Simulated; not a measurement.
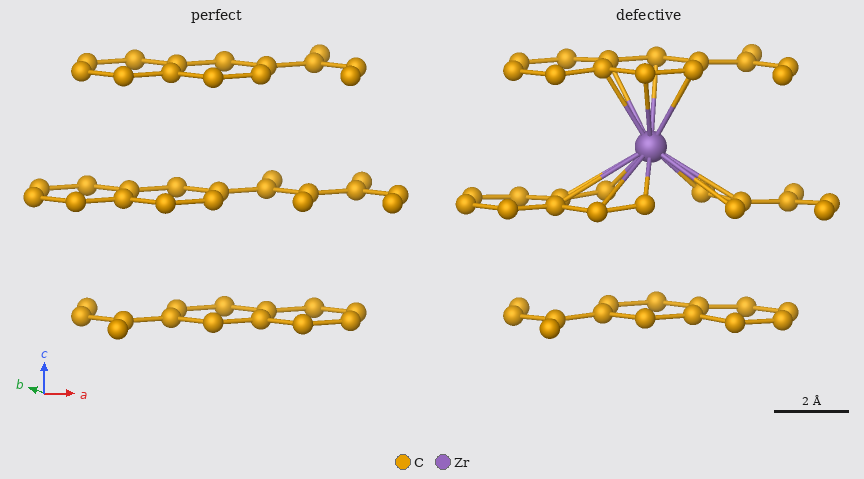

Left: perfect C. Right: the same region with one point defect, after relaxing the atoms in a supercell of 36 sites. A ball-and-stick model of the atoms within 5.6 Å of one point, in a slice 4.2 Å thick across the line of sight, seen slightly off an axis.

The calculation used an electronic-structure code, DFT, PBE, plane-wave PAW, default files, scalar-relativistic. (plane-wave cutoff 420 eV; k-point mesh 3 × 3 × 3; occupations fermi dirac; smearing width 0.01 eV; no spin polarisation) The axes drawn are those of the host's conventional cell.

Question: What kind of defect was made?

Answer: A carbon atom is replaced by zirconium.

The charge state of the cell is 0.

Question: How does the lattice respond?

Answer: In the host the C atom has 3 C at 1.43 Å; the Zr atom ends with 3 C at 2.05 Å. Of the host's atoms, a carbon atom moves furthest from its site, by 0.33 Å. The Zr atom itself moves about 1.24 Å from where it was put, the exact value depending on how a shift of the host is counted.

Limits of the set-up: the periodic images lie only 6.8 Å apart, so the values are limited by the cell's size.

The run behind this (36 atoms in its input) took 2.5 min of wall time on one thread of Intel Xeon 6975P-C (Granite Rapids). The command was `dft run input.yaml --threads 1 --pin off --max-ram 2560MiB --backend cpu --events-out ev --progress --plain --runs-dir out`. The machine was shared with other jobs. The program was a development build.
